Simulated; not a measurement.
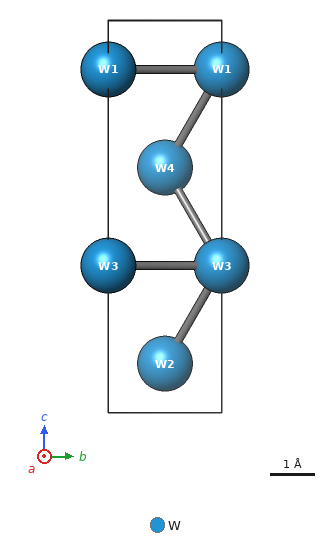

Figure 1. The structure (ball-and-stick view of the cell of the calculation, along the a axis; atoms are numbered from 1 in the order of the input).

## Single-point calculation of W

The run: single-point calculation of W (P-1, 4 atoms in the cell). Method and program: DFT PBE, scalar-relativistic, plane waves, PAW, no spin polarisation.

The structure derives from an entry of the Crystallography Open Database. It belongs to a series of runs on one base structure; here: the crystal above the cut slid by 0.2 of the vector 1 a1 + 0 a2 (2.757 Å). Figures and captions count atoms from 1; the log counts them from 0 in places.

**Log**
```
Engine: dft, x86_64-unknown-linux-gnu
Pseudopotentials: kind: paw
Pseudopotential: W, paw, valence charge 14, recommended cutoff 420 eV (normal), W.paw
Functional definition: PBE
  parameter kappa = 0.804
  parameter beta = 0.06672455060314922
  exchange = pbe_x(kappa = kappa, mu = beta*pi^2/3)
  correlation = pbe_c(beta = beta)
Crystal: 4 atoms, lattice volume = 64.531 Å³
Basis set: ecut = 420 eV, 1279 PW (Γ), exchange–correlation on 40×40×128 points (8 copies of the dense FFT grid, shifted against one another)
Bands: 34, of which v1, the nominal top of the filled ones, is band 28 counted from 1 (27 counted from 0)
Symmetry: 2 space group operations
Space group: P-1 (ITA 2), of the structure as read, at distance tolerance 4.0e-5 Å
k-points: 1696 of 3388
Non-local potential: W, projectors of the file, l = 0: 3, l = 1: 2, l = 2: 2, l = 3: 1
PAW form: soft (Blöchl's): semilocal exchange-correlation on the pseudo side does not see the compensation charge
PAW one-centre angular grid: W, 590 points (default); XC on 64 Gauss nodes
Initial density: superposition of atomic densities (neutral atoms: chi_scale 0, normalization atom), corrected by the library's trained network
Initial wavefunctions: pseudopotential atomic-orbital guess
Functional: x = pbe(κ = 0.804, μ = 0.2195149727645171), c = pbe(β = 0.06672455060314922)
SCF iter   1: F=—  HF=-41538.899726 eV  |F-HF|=—  |Δ(HF+E_count)|=         —  Δρ=3.47e-3  dr2=3.26e-3  ethr=1.77e-3  ⟨swp⟩=4.8  Hψ=222252  notcnv=0
preconditioner: auto → Kerker (q_TF=auto, 2.665 Å⁻¹)  [metal: Δε(μ)=0.000 eV  Ē_g=5.171 eV  σ=0.150 eV  W_gap=0.00  n_scr=18 (ndim 8)  ℏωp=22.6 eV  f_vac=0.000  D(μ)=2.09/eV (n_scr^D=8)]
SCF iter   2: F=—  HF=-41538.899501 eV  |F-HF|=—  |Δ(HF+E_count)|=   2.25e-4  Δρ=2.03e-3  dr2=1.19e-3  ethr=5.82e-6  ⟨swp⟩=1.9  Hψ=92293  notcnv=0
SCF iter   3: F=—  HF=-41538.899488 eV  |F-HF|=—  |Δ(HF+E_count)|=   1.30e-5  Δρ=1.82e-4  dr2=1.48e-5  ethr=2.13e-6  ⟨swp⟩=2.3  Hψ=82252  notcnv=0
SCF iter   4: F=—  HF=-41538.899469 eV  |F-HF|=—  |Δ(HF+E_count)|=   1.90e-5  Δρ=4.35e-5  dr2=2.24e-6  ethr=2.64e-8  ⟨swp⟩=2.3  Hψ=85420  notcnv=0
iter 5 did not close the SCF: its close was put off for the readings that it lacked (scf_convergence_deferred on its scf_iter line)
SCF iter   5: F=-41538.899469 eV  HF=-41538.899469 eV  |F-HF|=3.52e-8  |Δ(HF+E_count)|=   1.67e-7  Δρ=1.19e-5  dr2=6.65e-8  ethr=4.00e-9  ⟨swp⟩=2.4  Hψ=70633  notcnv=0
SCF iter   6: F=-41538.899469 eV  HF=-41538.899469 eV  |F-HF|=1.19e-8  |Δ(HF+E_count)|=   1.18e-8  Δρ=3.06e-6  dr2=1.48e-8  ethr=1.19e-10  ⟨swp⟩=8.8  Hψ=363446  notcnv=0
SCF 1 converged in 6 iterations: F = -41538.899469 eV  dr2 = 1.48e-8
  greatest PAW one-centre occupation: 1.000 electrons in one spin orbital (limit 2), on the W atom at site 3 (counted from 0), in its partial waves of l = 0
```

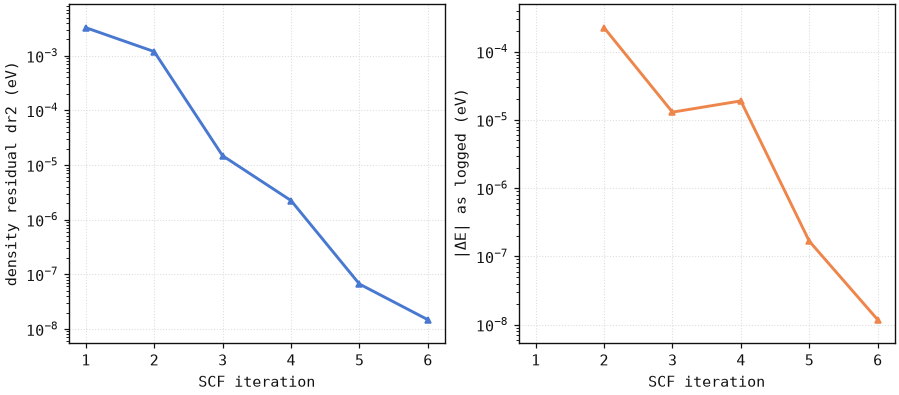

Figure 2. Convergence of the self-consistent field: density residual dr2 and size of the energy change against the SCF iteration. The residual falls at every step.

```
SCF converged after 6 iterations
Free energy (F): -41538.899469 eV
Harris-Foulkes:  -41538.899469 eV  (|F-HF|=1.19e-8)
Internal energy: -41538.875973 eV  (E = F + TS)
E sigma→0 (E₀):  -41538.887721 eV
Entropy (-TS):   -0.023496 eV (-5.874 meV/atom)
Fermi energy:    22.147925 eV
--- Per-component energies (eV) ---
  E_band       = -349.075927
  E_kinetic    = 1798.897525
  E_local      = -2451.458447  (includes V_loc(G=0)·N_el)
  E_nonlocal   = 1.667093
  E_hartree    = 878.086751
  E_xc         = -1067.436995
  E_vxc        = -954.738239  (∫ρ·V_xc dr)
  E_paw        = -34249.731806  (= ΣΔE_a)
  E_vpaw       = -499.616411  (= ΣTr[D̂ρ^β])
  E_aug_tail   = -0.000245  (compensation charges beyond the density's cutoff)
  E_ewald      = -6448.899850
  E_smearing   = -0.023496  (= −TS)
  E_closure    = 0.000000  (closes the sum)
  Σ components = -41538.899469   (vs F -41538.899469, Δ=0.00e0)
--- Forces (eV/Å), atoms counted from 1 ---
  atom   1  W     -0.72680960    -0.02971700    -1.39244763
  atom   2  W      0.72680960     0.02971700     1.39244763
  atom   3  W      0.03979665     0.13567341     0.05393952
  atom   4  W     -0.03979665    -0.13567341    -0.05393952
  max |Σ_I F_I| component: 0.00e0 eV/Å
--- Stress (GPa, compression-positive) ---
        0.219862       3.408849       1.635061
        3.408849      -1.757313       2.911638
        1.635060       2.911638       7.418556
  P = ⅓ Tr σ = 1.9604 GPa (19.604 kbar)
--- Band table (eV; the first three rows and the last of 1696) ---
  k-point 0: bands = ["-51.9392", "-51.8734", "-51.8733", "-51.8018", "-16.8097", "-16.2279", "-16.1802", "-15.9472", "-15.7923", "-15.7471", "-15.6095", "-15.5843", "-15.5806", "-15.5718", "-15.5297", "-15.4992", "12.6502", "15.0301", "15.0312", "16.0398", "18.7353", "19.4671", "19.7326", "20.2386", "20.4084", "20.7109", "21.0456", "21.3364", "22.8168", "23.2873", "23.5197", "23.6890", "23.9370", "24.1189"]
  k-point 1: bands = ["-51.9377", "-51.8872", "-51.8596", "-51.8032", "-16.7951", "-16.3430", "-16.0648", "-15.9439", "-15.8088", "-15.7311", "-15.6132", "-15.5843", "-15.5807", "-15.5717", "-15.5318", "-15.5110", "12.7114", "14.5357", "15.4607", "16.0439", "18.7546", "19.3729", "19.8245", "20.3145", "20.4501", "20.7266", "21.0286", "21.3683", "22.6043", "23.0491", "23.5204", "23.5769", "24.0691", "24.1712"]
  k-point 2: bands = ["-51.9334", "-51.9002", "-51.8474", "-51.8067", "-16.7522", "-16.4703", "-15.9414", "-15.9348", "-15.8295", "-15.7122", "-15.6229", "-15.5842", "-15.5810", "-15.5717", "-15.5532", "-15.5261", "12.8920", "14.0339", "15.7737", "16.0495", "18.8107", "19.2174", "19.9777", "20.4634", "20.6358", "20.7463", "20.9806", "21.4729", "22.1333", "22.6119", "23.4748", "23.6536", "24.0064", "24.2209"]
  k-point 1695: bands = ["-51.8072", "-51.7860", "-51.7382", "-51.7191", "-16.7574", "-16.7254", "-16.5479", "-16.4883", "-16.3809", "-16.3578", "-16.3029", "-16.1876", "-16.0698", "-16.0265", "-15.7182", "-15.6480", "16.4074", "16.6796", "16.7931", "16.9064", "17.0557", "17.3612", "19.2686", "19.6773", "20.4761", "21.1502", "22.6222", "23.1354", "23.9066", "24.3860", "24.9574", "25.5074", "26.9387", "27.3099"]
```

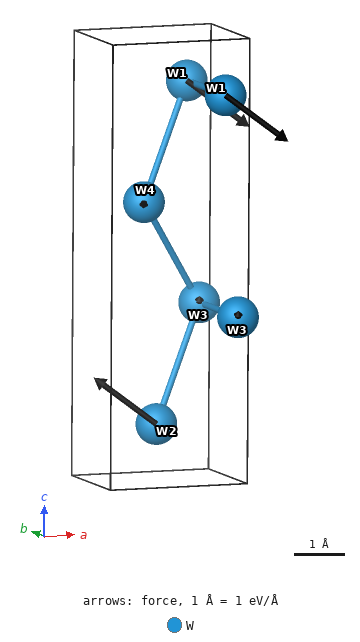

Figure 3. Forces on the atoms as black arrows (ball-and-stick view of the cell of the calculation, seen slightly off an axis; atoms are numbered from 1 in the order of the input). The largest act on W1, W2 (1.57 eV/Å). The geometry is not a stationary point of this energy.

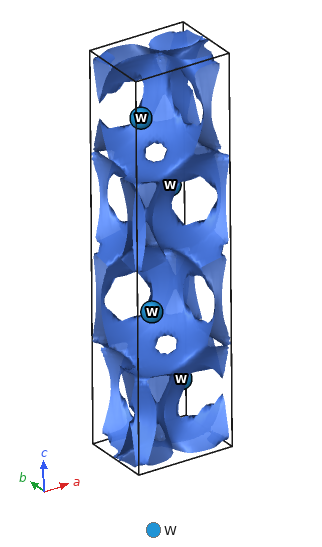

Figure 4. Isosurface of the electron localisation function at 0.4 (blue), seen slightly off an axis. Only the valence region is drawn (cores and ρ < 0.01 e/Å³ removed). Sticks mark near contacts. The outline is the cell set on symmetry axes. The ELF exceeds this value in one network that runs through the whole crystal, counted in one cell of 4 atoms.  Values along some short contacts: W–W (2.63 Å): the ELF is about 0.40 at the midpoint, as expected for metallic bonding. W–W (2.76 Å): the ELF is about 0.40 at the midpoint (metallic bonding. The plotted fields are those of the smooth pseudo-waves, so they aren't physical inside the PAW spheres.

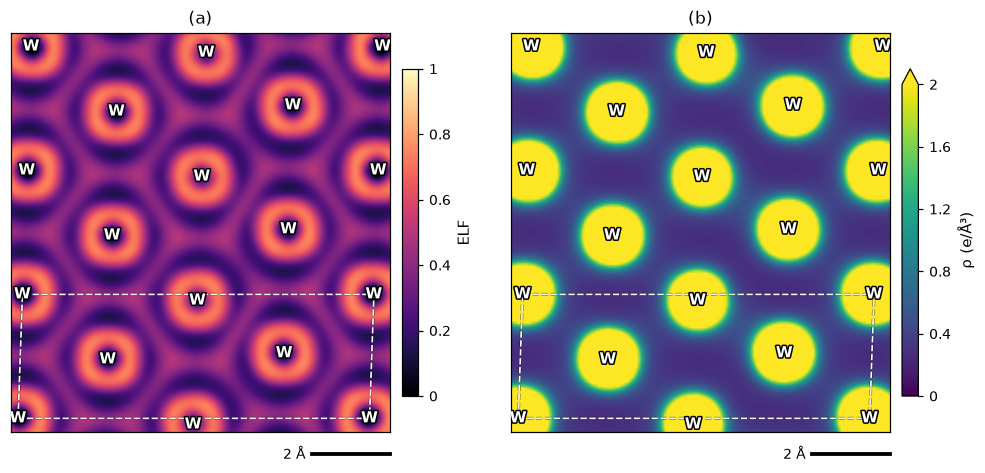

Figure 5. (a) ELF; (b) valence electron density on the (110) plane of the conventional cell. The section cuts through W sites. W–W (2.63 Å): the density is about 0.52 e/Å³ at the midpoint; the ELF is about 0.40 at the midpoint, as expected for metallic bonding. W–W (2.76 Å): ρ at the midpoint is about 0.4 e/Å³; the ELF is about 0.35 at the midpoint, as expected for metallic bonding. W–W (2.99 Å): ρ at the midpoint is about 0.28 e/Å³; the ELF is about 0.30 at the midpoint (no localised pair between them). Away from the nuclei the density in this plane falls to 0.25 e/Å³ at its lowest. The strong features right at W lie inside the PAW spheres (semicore, d or f shells) and say nothing about bonding.

This output came from the following input.

**Input**
```yaml
crystal:
  lattice:
    - [-1.5917793224, 1.5917793224, -1.5917793224]
    - [-1.5917793224, -1.5917793224, 1.5917793224]
    - [-0.3183558645, 6.6854731542, 6.0487614252]
  atoms:
    - { symbol: W, position: [-0.175, 0.0, 0.875] }
    - { symbol: W, position: [0.475, 0.5, 0.125] }
    - { symbol: W, position: [-0.075, 0.0, 0.375] }
    - { symbol: W, position: [0.375, 0.5, 0.625] }
basis:
  ecutwfc: 420
kpoints:
  mp_grid: { grid: [22, 22, 7] }
hamiltonian:
  xc: pbe
scf:
  occupations: { method: gaussian, width: 0.15 }
output:
  forces: true
  stress: true
  eigenvalues: true
  write_density: true
  write_potential: true
  elf: true
  volumetric_format: npy
```

Launch command:
```bash
dft run input.yaml --threads 2 --pin off --max-ram 5120MiB --backend cpu --events-out ev --progress --plain --runs-dir out
```

**Summary**

- outcome: converged
- space group (tolerance 0.01 Å): P-1 (2)
- electrons treated: 56
- free energy: −41538.8995 eV
- Fermi energy: 22.148 eV
- gap on the k-point mesh: none (metallic)
- pressure: 1.96 GPa
- largest force (length of the vector): 1.571 eV/Å
- hardware: 2 threads of AMD EPYC (Zen 2), 12 GiB of memory available, shared host
- wall time: 82 s (CPU time 2.7 min)
- peak memory: 2.3 GiB

**Remarks**

Spin–orbit coupling is left out, which matters for W.
